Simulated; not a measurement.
The coordinates of a crystal:

```yaml
crystal:
  lattice:
    - [5.75000, 0.00000, 0.00000]
    - [0.00000, 5.75000, 0.00000]
    - [0.00000, 0.00000, 5.69250]
  atoms:
    - { symbol: Se, position: [0.50000, 0.00000, 0.00000] }
    - { symbol: Se, position: [0.00000, 0.50000, 0.00000] }
    - { symbol: Se, position: [0.00000, 0.00000, 0.50000] }
    - { symbol: Y, position: [0.00000, 0.00000, 0.00000] }
    - { symbol: Se, position: [0.50000, 0.50000, 0.50000] }
    - { symbol: Y, position: [0.50000, 0.50000, 0.00000] }
    - { symbol: Y, position: [0.50000, 0.00000, 0.50000] }
    - { symbol: Y, position: [0.00000, 0.50000, 0.50000] }
```

What crystal do these data define?

Its composition is YSe. Strictly the space group is I4/mmm (No. 139, within 0.01 Å). It is a distorted form of a face-centred cubic structure, space group Fm-3m (No. 225) within 0.25 Å: rock salt (NaCl type). The cell holds 8 atoms (4 Y, 4 Se), Z = 4. Each Se has six Y in an octahedral arrangement at 2.85 to 2.88 Å. Around each Y lie six Se in an octahedral arrangement at 2.85 to 2.88 Å. The bonds build a three-dimensional framework.

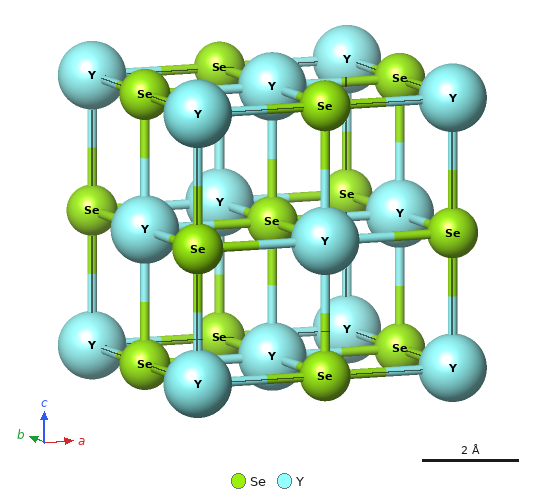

The crystal in a ball-and-stick representation, seen slightly off an axis. One drawn cell (a repeat of the simulation cell) is framed, with atoms on its boundary repeated. Colours: yttrium light teal, selenium green.

The structure was taken from a structure as deposited in the Crystallography Open Database. The cell was then strained or its atoms displaced on purpose. It was the input of a calculation with the program.

The run behind this (2 atoms in its input) took 8.5 s of wall time on one thread of Intel Xeon Platinum 8488C (Sapphire Rapids), with a peak memory of 0.53 GiB. Launch command: `dft run input.yaml --threads 1 --pin off --max-ram 3072MiB --backend cpu --events-out ev --progress --plain --runs-dir out`. The host was shared with other jobs. The program was a development build.
